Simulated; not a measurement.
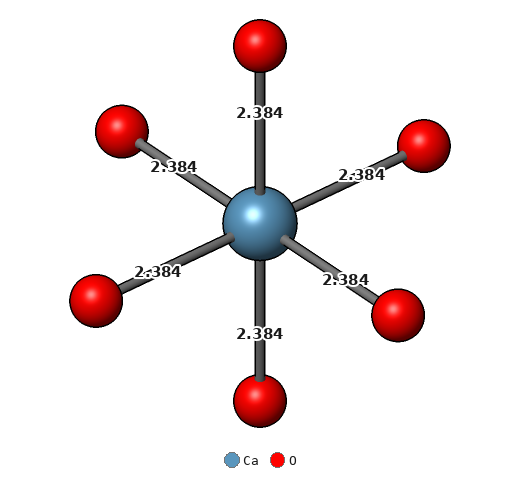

The surroundings of site Ca1 (at 0.000, 0.000, 0.000) in CaO (Fm-3m), with bond lengths in Å.

Origin of the cell: the geometry relaxed with DFT PBEsol, scalar-relativistic, plane waves, PAW.

```xyz
8
Lattice="4.7670 0.0000 0.0000 0.0000 4.7670 0.0000 0.0000 0.0000 4.7670" Properties=species:S:1:pos:R:3 pbc="T T T"
Ca    0.0000    0.0000    0.0000
O     2.3835    0.0000    0.0000
Ca    0.0000    2.3835    2.3835
O     2.3835    2.3835    2.3835
Ca    2.3835    0.0000    2.3835
O     0.0000    0.0000    2.3835
Ca    2.3835    2.3835    0.0000
O     0.0000    2.3835    0.0000
```

Bond valence s = exp((R0 − d)/b), R0 fitted to published crystal structures with b = 0.37 Å; R0 in Å: Ca2+–O 1.950.

### Calculate the bond-valence sum of Ca1 from the bonds drawn.

6 × 0.309 = 1.86 v.u., against a formal valence of 2: underbonded (bonds long for this ion) by 0.14.

### And over the whole structure?

```tsv
site	x, y, z	formal valence	bond-valence sum	difference
Ca1	0.000, 0.000, 0.000	+2	1.88	-0.12
O1	0.500, 0.000, 0.000	−2	1.88	-0.12
```

These sums include all anions within 5 Å. The global instability index (root mean square of the differences over all atoms) is 0.12 v.u.: moderate strain, common in real structures.

Time and hardware: a run of the PBEsol cell relaxation behind this (2 atoms in its input) took 4.1 s of wall time on one thread of Arm Neoverse N1. The command was `dft run input.yaml --threads 1 --pin off --max-ram 1228MiB --backend cpu --events-out ev --progress --plain --runs-dir out`. The host was shared with other jobs. The program was a development build.
